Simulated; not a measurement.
The calculation's input:

```
crystal:
  lattice:
    - [3.3312492219, 0.0, 0.0]
    - [-1.665624611, 2.8849464525, 0.0]
    - [0.0, 0.0, 3.2801577779]
  atoms:
    - { symbol: Ti, position: [0.6666666667, 0.3333333333, 0.0] }
    - { symbol: S, position: [0.0, 0.0, 0.5] }
hamiltonian:
  xc: rpbe
  pseudopotentials: { kind: paw }
  dispersion: d3bj
kpoints:
  mp_grid: { grid: [9, 9, 8] }
scf:
  occupations: { method: methfessel_paxton, width: 0.1 }
output:
  forces: true
  stress: true
  eigenvalues: true
  write_density: true
  write_potential: true
  elf: true
  volumetric_format: npy
```

Command:

```sh
dft run input.yaml --threads 1 --pin off --max-ram 2560MiB --backend cpu --events-out ev --progress --plain --runs-dir out
```

Below, planes, directions and counts refer to the conventional cell (a = 3.33 Å, b = 3.33 Å, c = 3.28 Å, α = 90.00°, β = 90.00°, γ = 120.00°).

Space group P-6m2; a structure from a database of computed crystals, not necessarily the ambient phase; computed pressure about −33 GPa in this cell.

Computed with Kohn-Sham DFT of a periodic cell, RPBE with D3(BJ), built-in PAW.

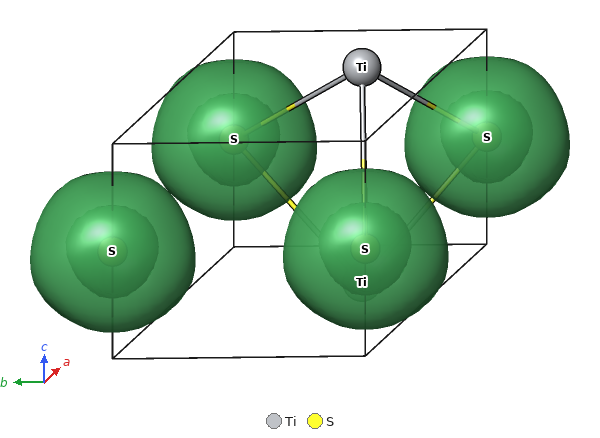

TiS. Isosurface of the electron localisation function at 0.75 (green), seen at an oblique angle. Only the valence region is drawn (cores and ρ < 0.01 e/Å³ removed). Sticks mark near contacts.

In a PAW calculation such maps are meaningful between the atoms, not at the nuclei.

Where are the electrons localised?

At this value the surface marks out one region wrapped around S (its valence shell), counted in one cell of 2 atoms. Regions shared between cells count once.

Values along the shortest contacts:
Ti–S (2.53 Å): the ELF peaks at about 0.85 in the valence shell of S, 0.8 Å from its nucleus, and is about 0.40 at the midpoint.

Run time: the RPBE+D3(BJ) single point behind this (2 atoms in its input) took 2.9 s (wall time) on one thread of Arm Neoverse V2, with a peak memory of 0.31 GiB. The host was shared, so the time is rough. The program was a development build.
